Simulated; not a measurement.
Cell and atoms:

```cif
data_structure
_symmetry_space_group_name_H-M 'P 1'
_symmetry_Int_Tables_number 1
_cell_length_a 10.4578
_cell_length_b 10.4578
_cell_length_c 10.4578
_cell_angle_alpha 90.000
_cell_angle_beta 90.000
_cell_angle_gamma 90.000
_cell_volume 1143.74
loop_
_atom_site_label
_atom_site_type_symbol
_atom_site_fract_x
_atom_site_fract_y
_atom_site_fract_z
_atom_site_occupancy
Pb1 Pb 0.00000 0.00000 0.00000 1
Cs1 Cs 0.25000 0.75000 0.75000 1
Cs2 Cs 0.25000 0.25000 0.75000 1
Cl1 Cl 0.24000 0.00000 0.00000 1
Cl2 Cl 0.50000 0.74000 0.00000 1
Cl3 Cl 0.76000 0.00000 0.00000 1
Cl4 Cl 0.50000 0.26000 0.00000 1
Cl5 Cl 0.50000 0.00000 0.74000 1
Cl6 Cl 0.00000 0.00000 0.76000 1
Pb2 Pb 0.00000 0.50000 0.50000 1
Cs3 Cs 0.25000 0.25000 0.25000 1
Cs4 Cs 0.25000 0.75000 0.25000 1
Cl7 Cl 0.24000 0.50000 0.50000 1
Cl8 Cl 0.50000 0.24000 0.50000 1
Cl9 Cl 0.76000 0.50000 0.50000 1
Cl10 Cl 0.50000 0.76000 0.50000 1
Cl11 Cl 0.50000 0.50000 0.24000 1
Cl12 Cl 0.00000 0.50000 0.26000 1
Pb3 Pb 0.50000 0.00000 0.50000 1
Cs5 Cs 0.75000 0.75000 0.25000 1
Cs6 Cs 0.75000 0.25000 0.25000 1
Cl13 Cl 0.74000 0.00000 0.50000 1
Cl14 Cl 0.00000 0.74000 0.50000 1
Cl15 Cl 0.26000 0.00000 0.50000 1
Cl16 Cl 0.00000 0.26000 0.50000 1
Cl17 Cl 0.00000 0.00000 0.24000 1
Cl18 Cl 0.50000 0.00000 0.26000 1
Pb4 Pb 0.50000 0.50000 0.00000 1
Cs7 Cs 0.75000 0.25000 0.75000 1
Cs8 Cs 0.75000 0.75000 0.75000 1
Cl19 Cl 0.74000 0.50000 0.00000 1
Cl20 Cl 0.00000 0.24000 0.00000 1
Cl21 Cl 0.26000 0.50000 0.00000 1
Cl22 Cl 0.00000 0.76000 0.00000 1
Cl23 Cl 0.00000 0.50000 0.74000 1
Cl24 Cl 0.50000 0.50000 0.76000 1
```

> What crystal do these data define?

Chemical formula Cs₂PbCl₆. The symmetry is that of Fm-3m (No. 225), on a face-centred cubic lattice. Atoms per cell: 36 (8 Cs, 4 Pb, 24 Cl). Each Pb is bonded to six Cl in an octahedral arrangement at 2.51 Å. Cs bonds to twelve Cl in a cuboctahedral arrangement at 3.70 Å. Around each Cl lie four Cs and one Pb in a distorted square pyramidal arrangement (3.70 Å to Cs, 2.51 Å to Pb). With all bonds counted the structure is a three-dimensional framework. Leaving out the bonds to Cs, what remains is separate PbCl6 groups.

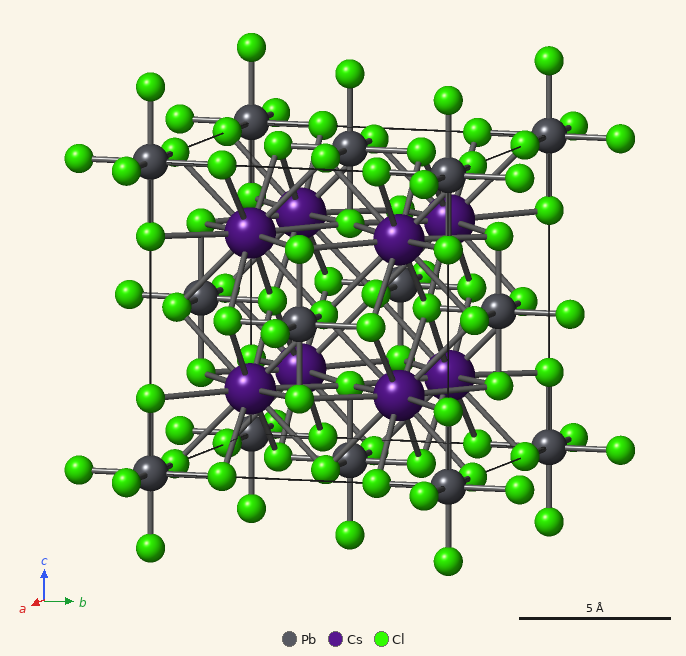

An orthographic ball-and-stick view of the structure, slightly off an axis. Lines trace the edges of the conventional unit cell. Some atoms of the next cells are drawn as well.

Origin: a structure as deposited in the Crystallography Open Database, scaled to 101.2 % of the listed volume; unrelaxed. A calculation with the program used it as input.

The run behind this (9 atoms in its input) took 62 s of wall time on one thread (processor not recorded). The program was a development build.
